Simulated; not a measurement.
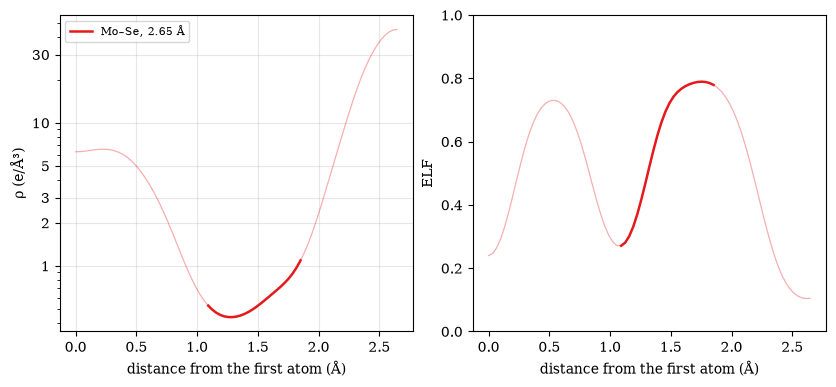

Figure 1: MoSe2. Valence charge density (pseudo) and electron localisation function along straight lines between neighbouring atoms. Thin, pale parts lie inside the atomic spheres.

Space group P6₃/mmc.

The calculation used Kohn-Sham DFT of a periodic cell, exchange-only PBE, built-in PAW.

The density is the valence pseudo-density of a PAW calculation; it isn't the true density close to the nuclei.

```yaml
crystal:
  lattice:
    - [3.52145, 0.00000, 0.00000]
    - [-1.76073, 3.04967, 0.00000]
    - [0.00000, 0.00000, 18.40395]
  atoms:
    - { symbol: Mo, position: [0.66667, 0.33333, 0.75000] }
    - { symbol: Mo, position: [0.33333, 0.66667, 0.25000] }
    - { symbol: Se, position: [0.66667, 0.33333, 0.34196] }
    - { symbol: Se, position: [0.33333, 0.66667, 0.84196] }
    - { symbol: Se, position: [0.66667, 0.33333, 0.15804] }
    - { symbol: Se, position: [0.33333, 0.66667, 0.65804] }
```

What can be read from the curves?

Answer. Mo–Se (2.65 Å): ρ at the midpoint is about 0.44 e/Å³; the ELF is about 0.50 at the midpoint.

Cost: the run behind this (6 atoms in its input) needed 78 s of wall time on 2 threads of Intel Xeon Platinum 8581C (Emerald Rapids), with a peak memory of 0.68 GiB. The host was shared with other jobs. The program was a development build.
